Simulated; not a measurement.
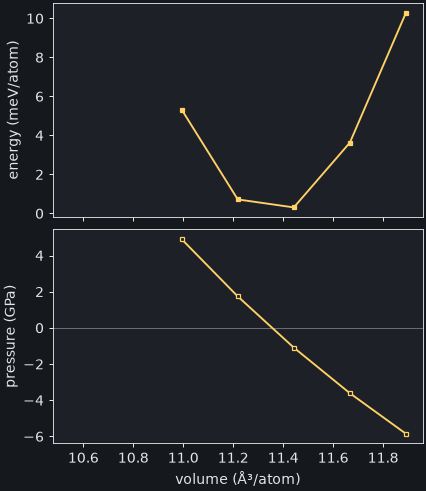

The figure shows the energy and pressure against volume for CuO, space group P4/mmm (No. 123).

The given structure:
```
CELL_PARAMETERS angstrom
4.16094 0.00000 0.00000
0.00000 4.16094 0.00000
0.00000 0.00000 3.88764
ATOMIC_POSITIONS crystal
Cu 0.50000 0.00000 0.50000
Cu 0.00000 0.50000 0.50000
Cu 0.00000 0.00000 0.00000
O 0.00000 0.00000 0.50000
O 0.50000 0.00000 0.00000
O 0.00000 0.50000 0.00000
```

Method: all-electron LAPW DFT, no spin polarisation; energies at scaled volumes of the given cell, shape and fractions fixed, counted from the fit's minimum, third-order Birch-Murnaghan fit. Level: PBE.

```csv
setting,value
k mesh,7×7×7
occupations,Fermi–Dirac
smearing width,0.05 eV
potentials,"all electron LAPW, scalar relativistic"
program settings,basis error eV/atom 0.001
```

The points at volume 10.54 Å³/atom and 10.77 Å³/atom are left out of the plot. What values does the calculation give there?

| volume (Å³/atom) | energy (meV/atom) | pressure (GPa) |
| --- | --- | --- |
| 10.54 | 29.15 | 12.41 |
| 10.77 | 14.61 | 8.44 |

Limits of the calculation: the atomic fractions, and in a volume scan the shape, are frozen while scaling, which makes layered, chain and framework solids too stiff.

The PBE equation of state behind this (6 atoms in its input) took 6.4 min of wall time on 4 threads of AMD EPYC (Zen 3). The host was shared, so the time is rough. The program was a development build.
